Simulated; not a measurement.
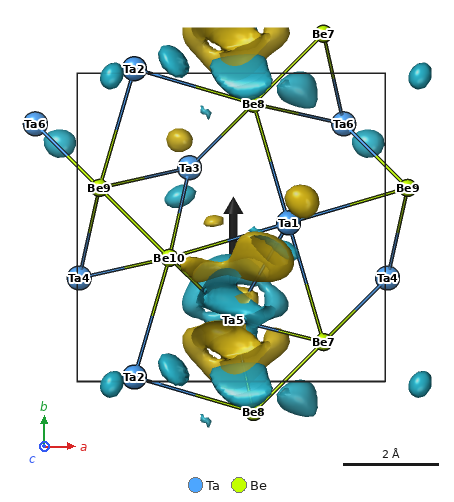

Figure 1: Ta$_{3}$Be$_{2}$. Ta5 was moved by 0.05 Å along [0 1 0] in the axes of the cell drawn (arrow, not to scale). Change of the density less the rigid motion of the neutral atom's own density: yellow surfaces at +0.003 and cyan ones at −0.003 e/Å³, in the cell of the calculation (origin moved) seen along the c axis.

Space group P4/mbm. The cell comes from a database of computed structures, not from a measurement.

The calculation used an electronic-structure code, DFT PBE, scalar-relativistic, plane waves, PAW.

Core electrons are frozen (PAW), so the fields are smoothed inside the atomic spheres.

Describe the electronic response.

Answer. About 0.07 e is rearranged in the cell. Outside the cores the largest gain lies at the edge of the masked core of Ta, and the largest loss, 0.009 e/Å³, lies 1.1 Å from a tantalum nucleus.

How much does the computed force on the atom change?

Answer. The force on it changes by 0.53 eV/Å along the move, against it: a stiffness of about 11 eV/Å² for this sublattice shift.

Of two timed runs behind this (inputs of 10 atoms), the shorter took 3.2 min of wall time and the longer 3.8 min, on 2 threads of Arm Neoverse N1. The hosts were shared with other jobs. The program was a development build.
